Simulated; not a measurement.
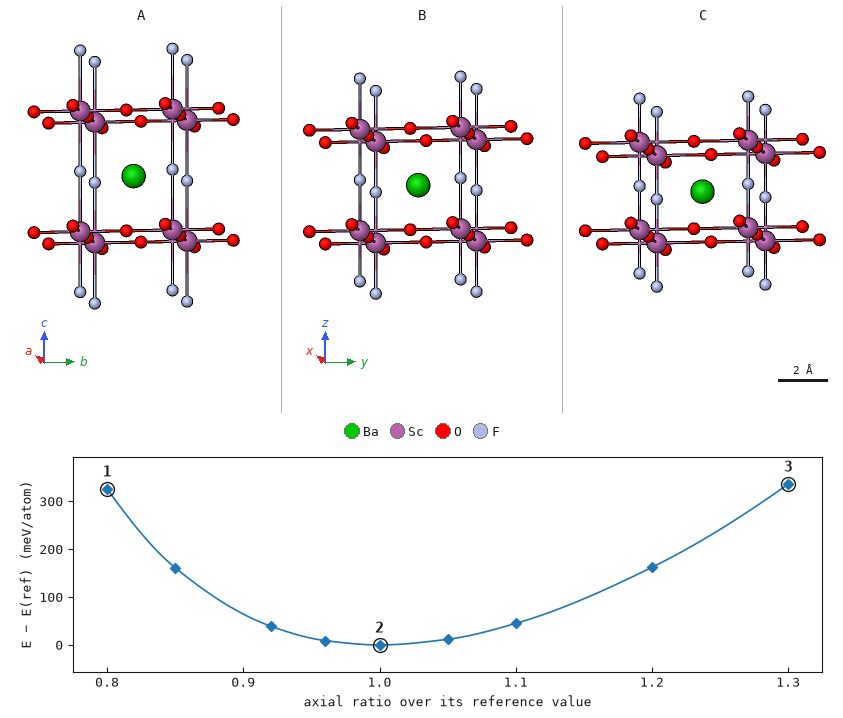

Energy scan for crystalline BaScO₂F (P4/mmm), in which the ratio of the cell's length along z to its lengths across, counted as 1 for the reference, is changed at fixed volume (a c/a path), with the atoms kept at their fractional coordinates. x, y and z are the Cartesian axes of the input. The frames are shuffled; the numbered points of the plot belong to them. A ball-and-stick model of the cell of the calculation, seen along the a axis, with a slight tilt.

The calculation used DFT PBE, scalar-relativistic, plane waves, PAW. Set-up: plane-wave cutoff 420 eV; k-point mesh 6 × 6 × 6; occupations gaussian; smearing width 0.05 eV; no spin polarisation. Energies (free energies at the smearing named) are counted from the cell as listed in its source, which wasn't relaxed.

Question: Match the frames to the points.

Answer: Point 1 is frame C (the relative ratio 0.80, 326 meV/atom); 2 is frame B (the relative ratio 1.00, 0 meV/atom); 3 is frame A (the relative ratio 1.30, 336 meV/atom). The lowest computed point lies at the relative ratio 1.00 (0 meV/atom). The end points stand at 326 meV/atom (0.80) and 336 meV/atom (1.30). The unrelaxed reference is under a pressure of −1.2 GPa. The distortion keeps the space group P4/mmm. At the relative ratio 1.30 the cell of the drawing goes a 4.207 → 3.855 Å, b 4.207 → 3.855 Å, c 4.211 → 5.016 Å.

Time and hardware: 9 of the runs behind this (PBE single point; inputs of 5 atoms) took 8.8 to 9.7 s of wall time each (median 9.3 s), on one thread (processor not recorded). The program was a development build.
